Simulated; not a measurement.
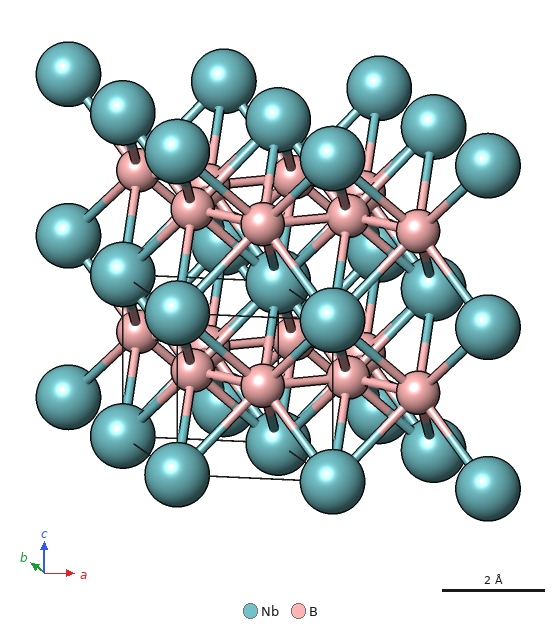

This is solid NbB₂ (set up in P6/mmm). Style: ball-and-stick. Shown: the cell of the calculation, repeated 2 × 2 × 2 with one cell outlined, slightly off an axis.

Level of theory: DFT PBEsol, scalar-relativistic, plane waves, PAW. Settings: plane-wave cutoff 420 eV; k-point mesh 18 × 18 × 12; occupations gaussian; smearing width 0.1 eV; no spin polarisation.

Now this is done to it. The volume is changed by +6.0 %. The cell's shape and the atoms are relaxed at that volume.

Input file:
```yaml
crystal:
  lattice:
    - [3.1547295073, 0.0, 0.0]
    - [-1.5773647537, 2.7320758954, 0.0]
    - [0.0, 0.0, 3.3566118269]
  atoms:
    - { symbol: Nb, position: [0.0, 0.0, 0.0] }
    - { symbol: B, position: [0.3333333333, 0.6666666667, 0.5] }
    - { symbol: B, position: [0.6666666667, 0.3333333333, 0.5] }
basis:
  ecutwfc: 420
kpoints:
  mp_grid: { grid: [18, 18, 12] }
hamiltonian:
  xc: pbesol
scf:
  occupations: { method: gaussian, width: 0.1 }
output:
  forces: true
  stress: true
  eigenvalues: true
relax:
  adjacent_minimum: "off"
  f_tol: 0.01
  max_steps: 30
  cell: { stress_tol: 0.1, fix: [volume] }
```

Run as
```bash
dft run input.yaml --threads 1 --pin off --max-ram 2560MiB --backend cpu --events-out ev --progress --plain --runs-dir out
```

> What is the effect?

The volume changes by +6.0 %, with a = b 3.097 → 3.152 Å (+1.8 %), c 3.286 → 3.363 Å (+2.3 %). No atom moves by more than 0.005 Å relative to the cell. Some distances before and after: B–Nb 2.428 → 2.478 Å, B–B 1.788 → 1.820 Å. The space group stays P6/mmm (No. 191). The energy rises by 28.0 meV per atom. The pressure goes from 0.0 to −15.6 GPa.

Drawn alike, the variant:

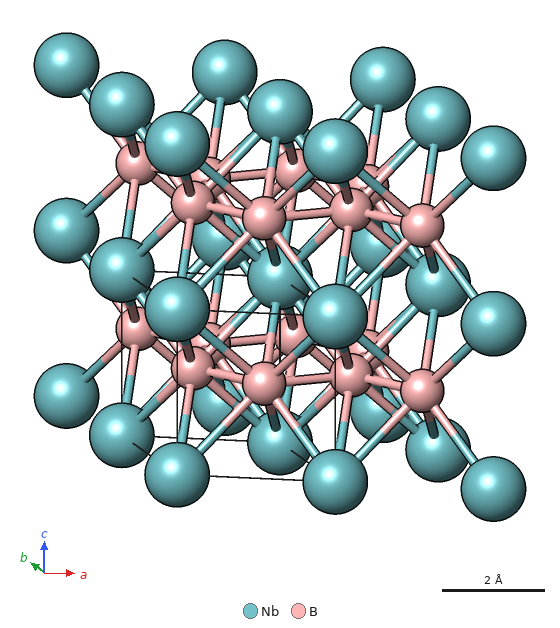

Wall times with 3 atoms in the input: PBEsol fixed-volume relaxation, 21 s; PBEsol single point, 41 s. They ran on one thread of Arm Neoverse V1. The times give a sense of scale, and aren't a controlled comparison. The hosts were shared, so the times are rough. The program was a development build.
